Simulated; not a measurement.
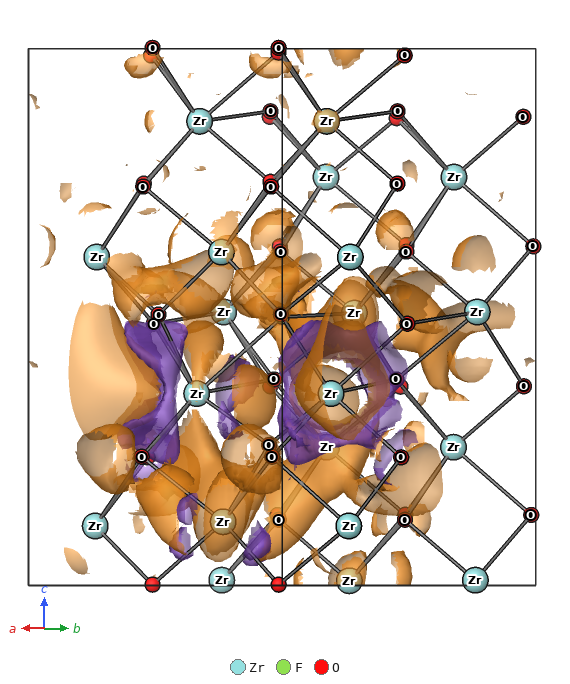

The picture shows: F on an oxygen site in ZrO2 (48-site supercell, charge +1 at the neutral defect's positions). Change of density from the neutral defect, for each electron removed, positive where density is lost: orange surfaces at +0.004 and purple ones at −0.004 1/Å³, in the supercell (defect at the centre) seen along [110] (the regions close to the nuclei are left out). Cores are masked to 1.0 Å (Zr), 0.6 Å (F) and 0.6 Å (O).

Host space group Pnma; k mesh 2×2×1, Gaussian smearing of 0.05 eV; spin-polarised; the charge is compensated by a uniform background, with no correction for the cell's size. The host cell comes from a database of computed structures, not from a measurement. Periodic copies of the defect are only 6.9 Å apart, so its states may overlap. The defect started at one place with small seeded moments; other sites and spin states weren't tried.

Level of theory: DFT PBE, scalar-relativistic, plane waves, PAW.

Core electrons are frozen (PAW), so the fields are smoothed inside the atomic spheres.

Q: Does the defect hold the charge?

A: The map is the change of the whole density, so it holds the host's screening as well as the carrier: about 20 % of it stands above the even share that like atoms far from the site hold, and about 35 % lies on the 13 atoms within 2.9 Å of the site, out of 48. The largest shares are on two Zr atoms 2.5 Å from the site (15 % together). Shares are sums over atomic cells sized by the Bader volumes. Neither charge state keeps a moment in this calculation; in the one with an odd electron count both spins share partly filled bands, which isn't shown to be the ground state. The neutral cell has no gap at its Fermi level: its highest electrons sit in a partly filled band, so moments needn't be whole; PBE's narrow gaps, its spreading of carriers and the small cell can add to this.

Cost: 4 timed runs behind this (inputs of 48 atoms) took 4.6 to 95 s of wall time each, on 4 threads of Intel Xeon 6975P-C (Granite Rapids). Launch command: `dft run input.yaml --threads 4 --pin off --max-ram 10240MiB --backend cpu --events-out ev --progress --plain --runs-dir out`. The machines were shared with other jobs. The program was a development build.
